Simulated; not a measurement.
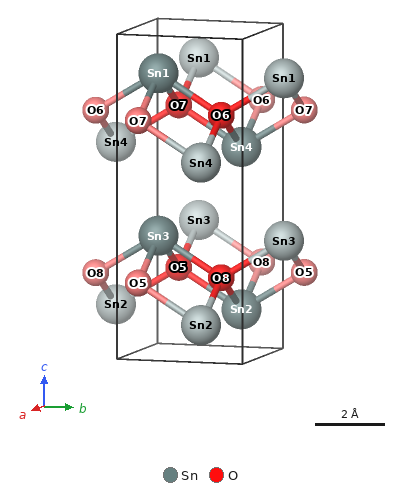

Fig. 1: The input geometry of run 1 (ball-and-stick view of the cell of the calculation, seen slightly off an axis; neighbours outside the cell are drawn fainter; atoms are numbered from 1 in the order of the input). An atom can appear more than once, as a periodic image.

**Mending a geometry relaxation on SnO**

System: SnO (8 atoms in the cell).
Method of run 1: DFT, PBE, dispersion d3bj, plane waves, PAW.

The structure derives from a Materials Project entry. Text and figures count atoms from 1; the logs count them from 0 in places.

**The input, run 1**
```yaml
crystal:
  lattice:
    - [2.7131243514, -2.7131038054, 0.0]
    - [2.7131243514, 2.7131038054, 0.0]
    - [0.0, 0.0, 9.5271433614]
  atoms:
    - { symbol: Sn, position: [0.7500095949, 0.2499904051, 0.8716241902] }
    - { symbol: Sn, position: [0.2499904051, 0.7500095949, 0.1283758098] }
    - { symbol: Sn, position: [0.7499904051, 0.2500095949, 0.3716241902] }
    - { symbol: Sn, position: [0.2500095949, 0.7499904051, 0.6283758098] }
    - { symbol: O, position: [0.2500040678, 0.2499959322, 0.25] }
    - { symbol: O, position: [0.7499959322, 0.7500040678, 0.75] }
    - { symbol: O, position: [0.2499959322, 0.2500040678, 0.75] }
    - { symbol: O, position: [0.7500040678, 0.7499959322, 0.25] }
basis:
  ecutwfc: 420
  ENCUT: 60
kpoints:
  mp_grid: { grid: [10, 10, 4] }
hamiltonian:
  xc: pbe
  dispersion: d3bj
scf:
  occupations: { method: gaussian, width: 0.1 }
  max_iter: 100
output:
  forces: true
  eigenvalues: true
  stress: true
relax:
  adjacent_minimum: "off"
  f_tol: 0.005
  max_steps: 80
  cell: { stress_tol: 0.05 }
```

Launched with:
```bash
dft run input.yaml --threads 2 --pin off --max-ram 5120MiB --backend cpu --events-out ev --progress --plain --runs-dir out
```

Hardware: 2 threads of Arm Neoverse N1, 24 GiB of memory available, shared host.

**Output (run 1)**
```
Error: YAML parse error: error: line 17 column 3: unknown field `ENCUT`, expected one of ecutwfc, ecutrho_ratio, smooth_cutoff_half_width, xc_grid, low_memory, fft_grid_basis, precision, gaussian, splines
  --> <input>:17:3
   |
15 | basis:
16 |   ecutwfc: 420
17 |   ENCUT: 60
   |   ^ unknown field `ENCUT`, expected one of ecutwfc, ecutrho_ratio, smooth_cutoff_half_width, xc_grid, low_memory, fft_grid_basis, precision, gaussian, splines
18 | kpoints:
19 |   mp_grid: { grid: [10, 10, 4] }
   |
```

What should be changed in this input?

Answer. This input holds a deliberate fault: a keyword of another program (`basis.ENCUT`). The program refused the input: “YAML parse error: error: line 17 column 3: unknown field `ENCUT`, expected one of ecutwfc, ecutrho_ratio, smooth_cutoff_half_width, xc_grid, low_memory, fft_grid_basis, precision, gaussian, splines --> <input>:17:3 | 15 | basis: 16 | ecutwfc: 420 17 | ENCUT: 60 | ^ unknown field `ENCUT`, expected one of ecutwfc, …”

A run of the same system that converges differs from this input as follows (lines with − go, lines with + come):
```diff
-  ENCUT: 60
-  max_iter: 100
```

**Output, shortened to warnings, some set-up lines, iterations and results (run 2)**
```
Warning: 16 symmetry operations that the atoms keep within the bar at which the run's group was sought (crystal.symmetry.tolerance 1.0e-5, or twice it) were not taken beside the 8 unitary ones that the detection took (of a slab, those that keep its plane). If the more symmetric cell is meant, write the vectors of crystal.lattice to more decimals, or, with the positions in fractional coordinates, …
Warning: at least one further symmetry operation maps every atom of the structure, as the run holds it, onto an atom to within 2.71e-5 (fractional), and is not used: no operation is sought that the atoms, as the run holds them, miss by more than 2.00e-5, twice crystal.symmetry.tolerance (1.0e-5). The run uses 8 unitary operations. The run imposes no operation that its atoms and lattice do not …
Basis set: ecut = 420 eV, 2735 PW (Γ), exchange–correlation on 54×54×128 points (8 copies of the dense FFT grid, shifted against one another)
Symmetry: 8 space group operations
k-points: 93 of 400
Initial density: superposition of atomic densities (neutral atoms: chi_scale 0, normalization atom), corrected by the library's trained network
[...]
SCF iter   1: F=—  HF=-26368.617455 eV  |F-HF|=—  |Δ(HF+E_count)|=         —  Δρ=1.55e-3  dr2=1.41e-3  ethr=1.77e-3  ⟨swp⟩=6.3  Hψ=17407  notcnv=0
SCF iter   2: F=—  HF=-26368.619293 eV  |F-HF|=—  |Δ(HF+E_count)|=   1.84e-3  Δρ=8.63e-4  dr2=7.07e-4  ethr=1.76e-6  ⟨swp⟩=2.2  Hψ=8908  notcnv=0
SCF iter   3: F=—  HF=-26368.619970 eV  |F-HF|=—  |Δ(HF+E_count)|=   6.78e-4  Δρ=6.20e-4  dr2=3.98e-4  ethr=8.83e-7  ⟨swp⟩=2.2  Hψ=6337  notcnv=0
SCF iter   4: F=—  HF=-26368.619966 eV  |F-HF|=—  |Δ(HF+E_count)|=   4.67e-6  Δρ=9.88e-5  dr2=1.48e-5  ethr=4.97e-7  ⟨swp⟩=2.0  Hψ=5599  notcnv=0
SCF iter   5: F=—  HF=-26368.619942 eV  |F-HF|=—  |Δ(HF+E_count)|=   2.34e-5  Δρ=3.31e-5  dr2=1.76e-6  ethr=1.85e-8  ⟨swp⟩=2.9  Hψ=7847  notcnv=0
[... 7 lines ...]
SCF iter   4: F=—  HF=-26368.619944 eV  |F-HF|=—  |Δ(HF+E_count)|=   3.58e-9  Δρ=9.70e-7  dr2=1.24e-9  ethr=2.80e-12  ⟨swp⟩=2.0  Hψ=6328  notcnv=0
SCF iter   5: F=—  HF=-26368.619944 eV  |F-HF|=—  |Δ(HF+E_count)|=  6.18e-11  Δρ=4.61e-7  dr2=2.67e-10  ethr=1.55e-12  ⟨swp⟩=2.2  Hψ=5635  notcnv=0
SCF iter   6: F=-26368.619944 eV  HF=-26368.619944 eV  |F-HF|=1.09e-11  |Δ(HF+E_count)|=  2.55e-11  Δρ=1.06e-7  dr2=1.20e-11  ethr=1.00e-12  ⟨swp⟩=4.2  Hψ=16075  notcnv=0
SCF 2 converged in 6 iterations: F = -26368.619944 eV  dr2 = 1.20e-11
relax step   2: F+E_penalty+E_count = -26368.61994400 eV  Δ(F+E_penalty+E_count) = -1.950e-9 eV  max|allowed force component| = 1.189e-3 eV/Å  Δτ_max = 0.0000 Å  P = -0.022 …
basis re-selected at this cell: Δ(F+E_penalty+E_count) = -1.950e-9 eV, ΔP = +0.000 GPa vs the last step (what re-selecting the basis moved, of the pressure what is left beyond the Pulay correction that the steps carried, after the strain that the cell walked since its last selection, with what the …
SCF converged after 6 iterations
Free energy (F): -26368.619944 eV
Harris-Foulkes:  -26368.619944 eV  (|F-HF|=1.09e-11)
Internal energy: -26368.618815 eV  (E = F + TS)
E sigma→0 (E₀):  -26368.619379 eV
Entropy (-TS):   -0.001129 eV (-0.141 meV/atom)
Fermi energy:    9.960575 eV
--- Per-component energies (eV) ---
  E_band       = -368.178088
  E_kinetic    = 1446.862320
  E_local      = -5227.229054  (includes V_loc(G=0)·N_el)
  E_nonlocal   = 64.090397
  E_hartree    = 2836.425305
  E_xc         = -1825.738994
  E_vxc        = -761.018115  (∫ρ·V_xc dr)
  E_paw        = -17177.822767  (= ΣΔE_a)
  E_vpaw       = -1563.743895  (= ΣTr[D̂ρ^β])
  E_aug_tail   = 0.009575  (compensation charges beyond the density's cutoff)
  E_ewald      = -6483.338050
  E_disp       = -1.877547  (pairwise vdW)
  E_smearing   = -0.001129  (= −TS)
  E_closure    = -0.000000  (closes the sum)
  Σ components = -26368.619944   (vs F -26368.619944, Δ=0.00e0)
--- Forces (eV/Å), atoms counted from 1 ---
  atom   1  Sn     0.00000000     0.00026260     0.00118896
  atom   2  Sn     0.00000000    -0.00026260    -0.00118896
  atom   3  Sn     0.00000000    -0.00026260     0.00118896
  atom   4  Sn     0.00000000     0.00026260    -0.00118896
  atom   5  O      0.00000000     0.00023972     0.00000000
  atom   6  O      0.00000000    -0.00023972     0.00000000
  atom   7  O      0.00000000    -0.00023972     0.00000000
  atom   8  O      0.00000000     0.00023972    -0.00000000
  max |Σ_I F_I| component: 2.71e-20 eV/Å
--- Stress (GPa, compression-positive) ---
       -0.014150       0.000000       0.000000
        0.000000      -0.012902       0.000000
        0.000000       0.000000      -0.040311
  P = ⅓ Tr σ = -0.0225 GPa (-0.225 kbar)
--- Relaxed structure (1 steps of the walk, 1 accepted, 1 SCFs on fresh bases) ---
  F+E_penalty+E_count = -26368.61994400 eV   max|allowed force component| = 1.189e-3 eV/Å   (the final SCF, on the basis selected at the relaxed cell)
  cell:  # Å, volume = 140.2584 Å³
    - [2.7131243514, -2.7131038054, 0.0]
[...]
```

**The two runs side by side**

| quantity | run 1 | run 2 |
| --- | --- | --- |
| outcome | refused | converged |
| free energy per atom (eV) | – | −3296.0775 |
| gap on the mesh (eV) | – | 0.00 |
| pressure (GPa) | – | −0.02 |
| volume per atom (Å³) | – | 17.53 |
| largest force (eV/Å) | – | 0.001 |
| SCF iterations | – | 13 |
| irreducible k-points | – | 93 |

Notes on run 2: Notes on the run: near-symmetries of the structure were not used.
